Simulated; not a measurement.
# Geometry relaxation of Ti

Ti (Im-3m, 1 atom in the cell), computed with DFT PBEsol, scalar-relativistic, plane waves, PAW, no spin polarisation.

The structure derives from an entry of the Crystallography Open Database. It belongs to a series of runs on one base structure; here: the second end member.

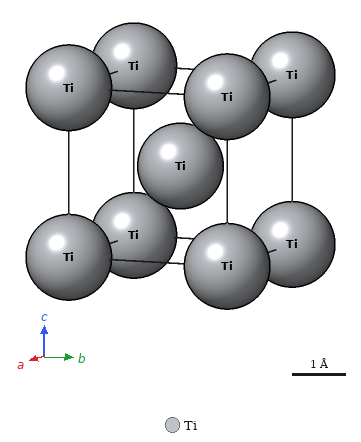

Figure 1. The structure as given in the input (spheres-only view of the cell 2 times as large as that of the calculation, set on its symmetry axes, seen slightly off an axis).

### Key numbers

```tsv
quantity	value
outcome	converged
space group (tolerance 0.01 Å)	Im-3m (229)
electrons treated	12
free energy	−2473.7980 eV
Fermi energy	13.769 eV
gap on the k-point mesh	none (metallic)
pressure	0.01 GPa
final volume	16.54 Å³
largest force (length of the vector) at the end	under 0.001 eV/Å
final cell	a = 2.780 Å, b = 2.780 Å, c = 2.780 Å, α = 109.47°, β = 109.47°, γ = 109.47°
hardware	2 threads of Intel Xeon (Granite Rapids), 128 GiB of memory available, shared host
wall time	3.2 s (CPU time 5.8 s)
peak memory	0.4 GiB
```

### The input
```yaml
crystal:
  lattice:
    - [-1.6300483685, 1.6300483685, 1.6300483685]
    - [1.6300483685, -1.6300483685, 1.6300483685]
    - [1.6300483685, 1.6300483685, -1.6300483685]
  atoms:
    - { symbol: Ti, position: [0.0, 0.0, 0.0] }
basis:
  ecutwfc: 420
kpoints:
  mp_grid: { grid: [18, 18, 18] }
hamiltonian:
  xc: pbesol
scf:
  occupations: { method: gaussian, width: 0.1 }
output:
  forces: true
  stress: true
  eigenvalues: true
  write_density: true
  write_potential: true
  elf: true
  volumetric_format: npy
relax:
  adjacent_minimum: "off"
  f_tol: 0.005
  max_steps: 80
  cell: { stress_tol: 0.05 }
```

Command:
```bash
dft run input.yaml --threads 2 --pin off --max-ram 5120MiB --backend cpu --events-out ev --progress --plain --runs-dir out
```

### Log
```
Engine: dft, x86_64-unknown-linux-gnu
Pseudopotentials: kind: paw
Pseudopotential: Ti, paw, valence charge 12, recommended cutoff 420 eV (normal), Ti.paw
Functional definition: PBEsol
  exchange = pbesol_x
  correlation = pbesol_c
Crystal: 1 atoms, lattice volume = 17.325 Å³
Basis set: ecut = 420 eV, 321 PW (Γ), exchange–correlation on 40×40×40 points (8 copies of the dense FFT grid, shifted against one another)
Bands: 10, of which v1, the nominal top of the filled ones, is band 6 counted from 1 (5 counted from 0)
Symmetry: 48 space group operations
Space group: Im-3m (ITA 229), of the structure as read, at distance tolerance 2.6e-5 Å
k-points: 195 of 5832
Non-local potential: Ti, projectors of the file, l = 0: 3, l = 1: 2, l = 2: 3, l = 3: 1
PAW form: soft (Blöchl's): semilocal exchange-correlation on the pseudo side does not see the compensation charge
PAW frozen core: Ti, regenerated for the run's functional, and the local potential with it (the file was generated under x = pbe(κ = 0.804, μ = 0.2195149727645171), c = pbe(β = 0.06672455060314922))
PAW one-centre angular grid: Ti, 590 points (default); XC on 64 Gauss nodes
Initial density: superposition of atomic densities (neutral atoms: chi_scale 0, normalization atom), corrected by the library's trained network
Initial wavefunctions: pseudopotential atomic-orbital guess
Functional: x = pbesol(κ = 0.804, μ = 0.12345679012345678), c = pbesol(β = 0.046)
SCF iter   1: F=—  HF=-2473.786724 eV  |F-HF|=—  |Δ(HF+E_count)|=         —  Δρ=5.10e-3  dr2=2.67e-3  ethr=1.77e-3  ⟨swp⟩=4.4  Hψ=10330  notcnv=0
preconditioner: auto → none  [metal: Δε(μ)=0.004 eV  Ē_g=4.172 eV  σ=0.100 eV  W_gap=0.02  n_scr=0 (ndim 8)  ℏωp=17.8 eV  f_vac=0.000  D(μ)=2.21/eV (n_scr^D=42)]
SCF iter   2: F=—  HF=-2473.785713 eV  |F-HF|=—  |Δ(HF+E_count)|=   1.01e-3  Δρ=1.49e-3  dr2=3.61e-4  ethr=2.23e-5  ⟨swp⟩=3.0  Hψ=5263  notcnv=0  defer=20
SCF iter   3: F=—  HF=-2473.785644 eV  |F-HF|=—  |Δ(HF+E_count)|=   6.94e-5  Δρ=8.02e-4  dr2=4.81e-5  ethr=3.01e-6  ⟨swp⟩=2.2  Hψ=2566  notcnv=0  defer=20
SCF iter   4: F=—  HF=-2473.785648 eV  |F-HF|=—  |Δ(HF+E_count)|=   4.38e-6  Δρ=1.25e-4  dr2=1.19e-6  ethr=4.01e-7  ⟨swp⟩=1.0  Hψ=1930  notcnv=0  defer=20
iter 5 did not close the SCF: its close was put off for the readings that it lacked (scf_convergence_deferred on its scf_iter line)
SCF iter   5: F=-2473.785648 eV  HF=-2473.785648 eV  |F-HF|=8.09e-10  |Δ(HF+E_count)|=   1.35e-7  Δρ=8.08e-6  dr2=4.58e-9  ethr=9.91e-9  ⟨swp⟩=1.0  Hψ=1930  notcnv=0  defer=20
SCF iter   6: F=-2473.785648 eV  HF=-2473.785648 eV  |F-HF|=9.09e-12  |Δ(HF+E_count)|=  3.84e-10  Δρ=5.22e-7  dr2=1.02e-11  ethr=3.81e-11  ⟨swp⟩=3.9  Hψ=8769  notcnv=0
SCF 1 converged in 6 iterations: F = -2473.785648 eV  dr2 = 1.02e-11
  greatest PAW one-centre occupation: 0.999 electrons in one spin orbital (limit 2), on the Ti atom at site 0 (counted from 0), in its partial waves of l = 0
relax step   1: F+E_penalty+E_count = -2473.78564829 eV  Δ(F+E_penalty+E_count) = +0.000e0 eV  max|allowed force component| = 0.000e0 eV/Å  Δτ_max = 0.0000 Å  P = -4.863 GPa  Ω = 17.325 Å³  (6 SCF iters, dr2 threshold 1.00e-7 eV, accepted)
Crystal: 1 atoms, lattice volume = 15.932 Å³
Initial density: handed on by an earlier stage of this run
Initial wavefunctions: those handed on with the density
iter 1 solved again at ethr=5.80e-6 eV; its pass at ethr=3.10e-3 eV (dr2=6.96e-4 eV) is discarded
SCF iter   1: F=—  HF=-2473.789434 eV  |F-HF|=—  |Δ(HF+E_count)|=         —  Δρ=2.06e-3  dr2=7.14e-4  ethr=5.80e-6  ⟨swp⟩=1.3  Hψ=13179  notcnv=0
preconditioner: auto → none  [metal: Δε(μ)=0.009 eV  Ē_g=4.529 eV  σ=0.100 eV  W_gap=0.05  n_scr=0 (ndim 8)  ℏωp=18.6 eV  f_vac=0.000  D(μ)=2.14/eV (n_scr^D=42)]
SCF iter   2: F=—  HF=-2473.789598 eV  |F-HF|=—  |Δ(HF+E_count)|=   1.63e-4  Δρ=1.14e-3  dr2=1.10e-4  ethr=5.80e-6  ⟨swp⟩=2.1  Hψ=2874  notcnv=0
SCF iter   3: F=—  HF=-2473.789681 eV  |F-HF|=—  |Δ(HF+E_count)|=   8.30e-5  Δρ=3.16e-4  dr2=4.52e-6  ethr=9.13e-7  ⟨swp⟩=2.2  Hψ=2877  notcnv=0
SCF iter   4: F=—  HF=-2473.789736 eV  |F-HF|=—  |Δ(HF+E_count)|=   5.55e-5  Δρ=4.74e-5  dr2=2.96e-7  ethr=3.77e-8  ⟨swp⟩=2.0  Hψ=3153  notcnv=0
SCF iter   5: F=-2473.789736 eV  HF=-2473.789736 eV  |F-HF|=5.23e-11  |Δ(HF+E_count)|=   2.84e-7  Δρ=2.46e-6  dr2=5.82e-10  ethr=8.33e-10  ⟨swp⟩=7.6  Hψ=11363  notcnv=0
SCF 2 converged in 5 iterations: F = -2473.789736 eV  dr2 = 5.82e-10
relax step   2: F+E_penalty+E_count = -2473.78973637 eV  Δ(F+E_penalty+E_count) = -4.088e-3 eV  max|allowed force component| = 0.000e0 eV/Å  Δτ_max = 0.0000 Å  P = +4.495 GPa  Ω = 15.932 Å³  energy of the carried Pulay correction = +8.635e-5 eV  (5 SCF iters, dr2 threshold 1.00e-7 eV, accepted)
Crystal: 1 atoms, lattice volume = 16.572 Å³
iter 1 solved again at ethr=8.48e-7 eV; its pass at ethr=3.10e-3 eV (dr2=1.02e-4 eV) is discarded
SCF iter   1: F=—  HF=-2473.797892 eV  |F-HF|=—  |Δ(HF+E_count)|=         —  Δρ=8.71e-4  dr2=1.31e-4  ethr=8.48e-7  ⟨swp⟩=2.0  Hψ=13564  notcnv=0
preconditioner: auto → none  [metal: Δε(μ)=0.011 eV  Ē_g=4.333 eV  σ=0.100 eV  W_gap=0.06  n_scr=0 (ndim 8)  ℏωp=18.2 eV  f_vac=0.000  D(μ)=2.20/eV (n_scr^D=42)]
SCF iter   2: F=—  HF=-2473.797949 eV  |F-HF|=—  |Δ(HF+E_count)|=   5.68e-5  Δρ=5.38e-4  dr2=2.58e-5  ethr=8.48e-7  ⟨swp⟩=2.4  Hψ=3048  notcnv=0
SCF iter   3: F=—  HF=-2473.797970 eV  |F-HF|=—  |Δ(HF+E_count)|=   2.11e-5  Δρ=1.36e-4  dr2=8.75e-7  ethr=2.15e-7  ⟨swp⟩=2.2  Hψ=2892  notcnv=0
SCF iter   4: F=—  HF=-2473.797982 eV  |F-HF|=—  |Δ(HF+E_count)|=   1.22e-5  Δρ=3.22e-5  dr2=6.81e-8  ethr=8.33e-10  ⟨swp⟩=8.0  Hψ=12203  notcnv=0
SCF iter   5: F=-2473.797983 eV  HF=-2473.797983 eV  |F-HF|=2.96e-9  |Δ(HF+E_count)|=   4.18e-7  Δρ=3.15e-6  dr2=6.53e-10  ethr=5.68e-10  ⟨swp⟩=7.1  Hψ=11004  notcnv=0
SCF 3 converged in 5 iterations: F = -2473.797983 eV  dr2 = 6.53e-10
relax step   3: F+E_penalty+E_count = -2473.79798256 eV  Δ(F+E_penalty+E_count) = -8.246e-3 eV  max|allowed force component| = 0.000e0 eV/Å  Δτ_max = 0.0000 Å  P = -0.219 GPa  Ω = 16.572 Å³  energy of the carried Pulay correction = +4.579e-5 eV  (5 SCF iters, dr2 threshold 1.00e-7 eV, accepted)
Crystal: 1 atoms, lattice volume = 16.540 Å³
iter 1 solved again at ethr=2.37e-9 eV; its pass at ethr=3.10e-3 eV (dr2=2.84e-7 eV) is discarded
SCF iter   1: F=—  HF=-2473.798006 eV  |F-HF|=—  |Δ(HF+E_count)|=         —  Δρ=4.81e-5  dr2=4.24e-7  ethr=2.37e-9  ⟨swp⟩=2.0  Hψ=12698  notcnv=0
preconditioner: auto → none  [metal: Δε(μ)=0.002 eV  Ē_g=4.348 eV  σ=0.100 eV  W_gap=0.01  n_scr=0 (ndim 8)  ℏωp=18.3 eV  f_vac=0.000  D(μ)=2.19/eV (n_scr^D=42)]
SCF iter   2: F=-2473.798006 eV  HF=-2473.798006 eV  |F-HF|=3.02e-8  |Δ(HF+E_count)|=   5.98e-7  Δρ=2.68e-5  dr2=6.66e-8  ethr=8.33e-10  ⟨swp⟩=4.7  Hψ=9787  notcnv=0
SCF 4 converged in 2 iterations: F = -2473.798006 eV  dr2 = 6.66e-8
relax step   4: F+E_penalty+E_count = -2473.79800647 eV  Δ(F+E_penalty+E_count) = -2.392e-5 eV  max|allowed force component| = 0.000e0 eV/Å  Δτ_max = 0.0000 Å  P = +0.002 GPa  Ω = 16.540 Å³  energy of the carried Pulay correction = +4.780e-5 eV  (2 SCF iters, dr2 threshold 1.00e-7 eV, accepted)
Initial wavefunctions: pseudopotential atomic-orbital guess (no wavefunctions were taken with the density)
iter 1 solved again at ethr=5.91e-8 eV; its pass at ethr=3.10e-3 eV (dr2=7.09e-6 eV) is discarded
SCF iter   1: F=—  HF=-2473.797956 eV  |F-HF|=—  |Δ(HF+E_count)|=         —  Δρ=4.79e-5  dr2=1.18e-7  ethr=5.91e-8  ⟨swp⟩=2.0  Hψ=14584  notcnv=0
SCF iter   2: F=—  HF=-2473.797956 eV  |F-HF|=—  |Δ(HF+E_count)|=   1.38e-7  Δρ=1.78e-5  dr2=1.23e-8  ethr=9.87e-10  ⟨swp⟩=2.0  Hψ=2953  notcnv=0
SCF iter   3: F=—  HF=-2473.797956 eV  |F-HF|=—  |Δ(HF+E_count)|=   1.57e-8  Δρ=9.18e-6  dr2=4.35e-9  ethr=1.03e-10  ⟨swp⟩=2.1  Hψ=2580  notcnv=0
SCF iter   4: F=—  HF=-2473.797956 eV  |F-HF|=—  |Δ(HF+E_count)|=   4.87e-9  Δρ=9.15e-7  dr2=1.11e-10  ethr=3.63e-11  ⟨swp⟩=2.0  Hψ=2901  notcnv=0
SCF iter   5: F=-2473.797956 eV  HF=-2473.797956 eV  |F-HF|=1.36e-12  |Δ(HF+E_count)|=  8.19e-12  Δρ=5.68e-8  dr2=4.81e-13  ethr=1.00e-12  ⟨swp⟩=3.1  Hψ=7418  notcnv=0
SCF 5 converged in 5 iterations: F = -2473.797956 eV  dr2 = 4.81e-13
relax step   5: F+E_penalty+E_count = -2473.79795581 eV  Δ(F+E_penalty+E_count) = +5.067e-5 eV  max|allowed force component| = 0.000e0 eV/Å  Δτ_max = 0.0000 Å  P = +0.006 GPa  Ω = 16.540 Å³  stress off target by 5.87e-3 GPa  SCF on the basis re-selected at this cell (its energy is not comparable with the rows above)  (5 SCF iters)
```

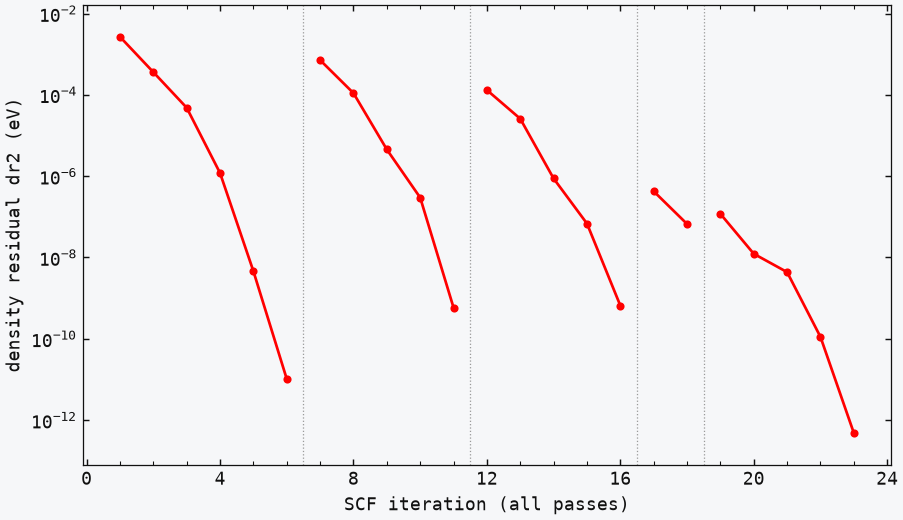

Figure 2. Convergence of the self-consistent field: density residual dr2 against the SCF iteration. The dotted lines part the SCF passes of the relaxation: geometry steps, rejected trials and re-solves on a re-selected basis. The 5 passes take 2 to 6 iterations each, 23 in all.

```
basis re-selected at this cell: Δ(F+E_penalty+E_count) = +5.067e-5 eV, ΔP = +0.004 GPa vs the last step (what re-selecting the basis moved, of the pressure what is left beyond the Pulay correction that the steps carried, after the strain that the cell walked since its last selection, with what the two solves' SCF thresholds leave and, on support functions, any second-order correction that the steps lacked; it is no measure of the basis error at this ecutwfc). This SCF's stress stands 5.87e-3 GPa from its target on what of the cell is left free (relax.cell.stress_tol is 5.00e-2 GPa) and its largest allowed force component is 0.00e0 eV/Å (relax.f_tol is 5.00e-3 eV/Å): within both
SCF converged after 5 iterations
Free energy (F): -2473.797956 eV
Harris-Foulkes:  -2473.797956 eV  (|F-HF|=1.36e-12)
Internal energy: -2473.786987 eV  (E = F + TS)
E sigma→0 (E₀):  -2473.792471 eV
Entropy (-TS):   -0.010969 eV (-10.969 meV/atom)
Fermi energy:    13.768614 eV
--- Per-component energies (eV) ---
  E_band       = -146.986395
  E_kinetic    = 273.652433
  E_local      = -786.900497  (includes V_loc(G=0)·N_el)
  E_nonlocal   = 9.803047
  E_hartree    = 324.707867
  E_xc         = -96.982060
  E_vxc        = -121.885264  (∫ρ·V_xc dr)
  E_paw        = -1022.832064  (= ΣΔE_a)
  E_vpaw       = -171.071993  (= ΣTr[D̂ρ^β])
  E_aug_tail   = 0.000119  (compensation charges beyond the density's cutoff)
  E_ewald      = -1175.375217
  E_core_change = 0.139384  (= ΣΔE_core)
  E_smearing   = -0.010969  (= −TS)
  E_closure    = -0.000000  (closes the sum)
  Σ components = -2473.797956   (vs F -2473.797956, Δ=0.00e0)
--- Forces (eV/Å), atoms counted from 1 ---
  atom   1  Ti    -0.00000000    -0.00000000    -0.00000000
  max |Σ_I F_I| component: 5.14e-32 eV/Å
--- Stress (GPa, compression-positive) ---
        0.005865      -0.000000       0.000000
       -0.000000       0.005865      -0.000000
        0.000000       0.000000       0.005865
  P = ⅓ Tr σ = 0.0059 GPa (0.059 kbar)
--- Band table (eV; the first three rows and the last of 195) ---
  k-point 0: bands = ["-42.3877", "-18.2925", "-18.2925", "-18.2925", "7.7436", "14.8021", "14.8021", "14.8021", "16.6904", "16.6904"]
  k-point 1: bands = ["-42.3828", "-18.3179", "-18.3002", "-18.2927", "7.8545", "14.7495", "14.7881", "14.8849", "16.6271", "16.6934"]
  k-point 2: bands = ["-42.3686", "-18.3906", "-18.3223", "-18.2932", "8.1788", "14.6014", "14.7270", "15.1287", "16.4828", "16.7045"]
  k-point 194: bands = ["-42.1090", "-18.8395", "-18.8395", "-18.8395", "11.4917", "11.4917", "17.9701", "17.9701", "17.9701", "22.5143"]
--- Relaxed structure (4 steps of the walk, 4 accepted, 1 SCFs on fresh bases) ---
  F+E_penalty+E_count = -2473.79795581 eV   max|allowed force component| = 0.000e0 eV/Å   (the final SCF, on the basis selected at the relaxed cell)
  cell:  # Å, volume = 16.5395 Å³
    - [-1.6050467515810025, 1.6050467515810025, 1.6050467515810025]
    - [1.6050467515810025, -1.6050467515810025, 1.6050467515810025]
    - [1.6050467515810025, 1.6050467515810025, -1.6050467515810025]
  atoms:
    - { symbol: Ti, position: [0.0, 0.0, 0.0] }
```

### Trajectory as extended XYZ (Å, eV, eV/Å), 5 frames, from step=1 to step=5
```
1
Lattice="-1.6300 1.6300 1.6300 1.6300 -1.6300 1.6300 1.6300 1.6300 -1.6300" Properties=species:S:1:pos:R:3:forces:R:3 step=1 energy=-2473.78565 pressure_GPa=-4.86
Ti    0.0000    0.0000    0.0000    0.0000   0.0000   0.0000
1
Lattice="-1.5851 1.5851 1.5851 1.5851 -1.5851 1.5851 1.5851 1.5851 -1.5851" Properties=species:S:1:pos:R:3:forces:R:3 step=2 energy=-2473.78974 pressure_GPa=4.50
Ti    0.0000    0.0000    0.0000    0.0000   0.0000   0.0000
1
Lattice="-1.6061 1.6061 1.6061 1.6061 -1.6061 1.6061 1.6061 1.6061 -1.6061" Properties=species:S:1:pos:R:3:forces:R:3 step=3 energy=-2473.79798 pressure_GPa=-0.22
Ti    0.0000    0.0000    0.0000    0.0000   0.0000   0.0000
1
Lattice="-1.6050 1.6050 1.6050 1.6050 -1.6050 1.6050 1.6050 1.6050 -1.6050" Properties=species:S:1:pos:R:3:forces:R:3 step=4 energy=-2473.79801 pressure_GPa=0.00
Ti    0.0000    0.0000    0.0000    0.0000   0.0000   0.0000
1
Lattice="-1.6050 1.6050 1.6050 1.6050 -1.6050 1.6050 1.6050 1.6050 -1.6050" Properties=species:S:1:pos:R:3:forces:R:3 step=5 energy=-2473.79796 pressure_GPa=0.01
Ti    0.0000    0.0000    0.0000    0.0000   0.0000   0.0000
```

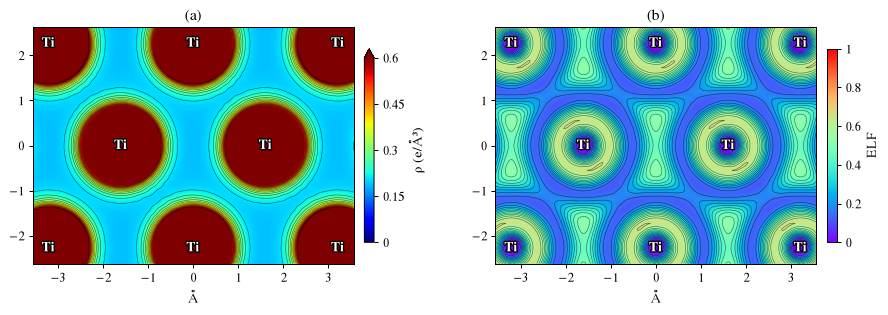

Figure 3. (a) valence electron density; (b) electron localisation function on the (101̄) plane of the conventional cell. Atoms in the plane: Ti. Ti–Ti (2.78 Å): the density is about 0.2 e/Å³ at the midpoint; the ELF is about 0.20 at the midpoint; no shared electron pair. Away from the nuclei the density in this plane falls to 0.19 e/Å³ at its lowest. The strong features right at Ti lie inside the PAW spheres (semicore, d or f shells) and say nothing about bonding. In a PAW calculation such maps are meaningful between the atoms, not at the nuclei.

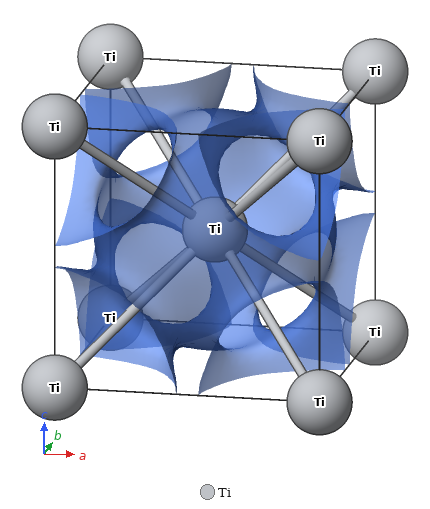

Figure 4. Isosurface of the ELF at 0.4 (blue), seen slightly off an axis. Only the valence region is drawn (cores and ρ < 0.01 e/Å³ removed). Sticks mark near contacts. The outline is the cell set on symmetry axes. The ELF exceeds this value in one network that runs through the whole crystal, counted in one cell of 2 atoms.  Values along some short contacts: Ti–Ti (2.78 Å): the ELF is about 0.20 at the midpoint; no localised pair between them.
